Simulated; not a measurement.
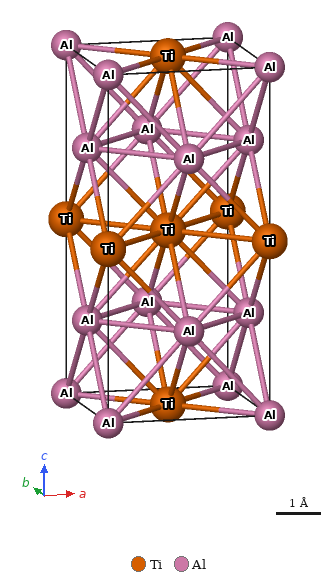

Normal modes of a crystal of Ti3Al5, at the zone centre. A ball-and-stick model of the cell of the calculation, seen slightly off an axis.

All numbers below come from DFT LDA, scalar-relativistic, plane waves, PAW.

Input
```yaml
crystal:
  lattice:
    - [3.8548452006, 0.0, 0.0]
    - [0.0, 3.8548452006, 0.0]
    - [0.0, 0.0, 8.1886266471]
  atoms:
    - { symbol: Ti, position: [0.0, 0.0, 0.5] }
    - { symbol: Ti, position: [0.5, 0.5, 0.0] }
    - { symbol: Ti, position: [0.5, 0.5, 0.5] }
    - { symbol: Al, position: [0.0, 0.5, 0.2522939165] }
    - { symbol: Al, position: [0.0, 0.5, 0.7477060835] }
    - { symbol: Al, position: [0.5, 0.0, 0.2522939165] }
    - { symbol: Al, position: [0.5, 0.0, 0.7477060835] }
    - { symbol: Al, position: [0.0, 0.0, 0.0] }
basis:
  ecutwfc: 420
kpoints:
  mp_grid: { grid: [10, 10, 4] }
hamiltonian:
  xc: lda
scf:
  occupations: { method: fermi_dirac, width: 0.15 }
output:
  eigenvalues: true
phonons:
  method: dfpt
  eigenvectors: true
```

Launched with:
```bash
dft run input.yaml --threads 2 --pin off --max-ram 6144MiB --backend cpu --events-out ev --progress --plain --runs-dir out
```

The frequencies depend somewhat on the k-mesh and the smearing.

Give the spectrum at this point.

The calculation's cell holds 8 atoms, so there are 21 optical modes, in 14 levels. The optical modes span 4A₂u + 5E_u + 2E_g + A₁g + B₂u + B₁g. No level is unstable.

```tsv
level	symmetry	frequency (cm⁻¹)	activity
1	A₂u	135	infrared-active
2	E_u	177	infrared-active
3	E_g	200	Raman-active
4	A₂u	229	infrared-active
5	E_u	256	infrared-active
6	A₂u	284	infrared-active
7	A₁g	286	Raman-active
8	B₂u	287	silent
9	E_u	292	infrared-active
10	B₁g	293	Raman-active
11	E_u	317	infrared-active
12	A₂u	327	infrared-active
13	E_g	331	Raman-active
14	E_u	344	infrared-active
```

In this calculation the crystal has no gap, so free carriers would screen its infrared response.

The modes drawn as arrows (one member of each degenerate set), 6 of the levels:

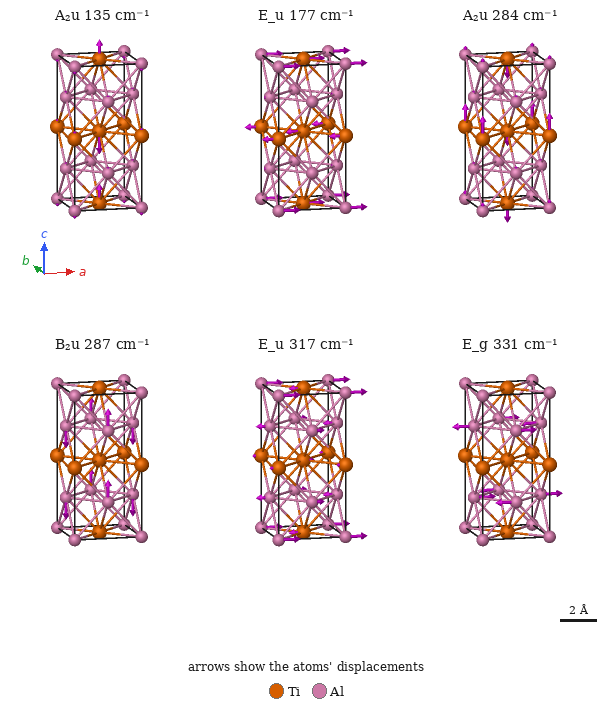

Time and hardware: a run of the LDA phonon calculation behind this took 2.7 min on 2 threads of virtual AMD Turin (Zen 5), with a peak memory of 1.8 GiB. The host was shared, and the program was a development build.
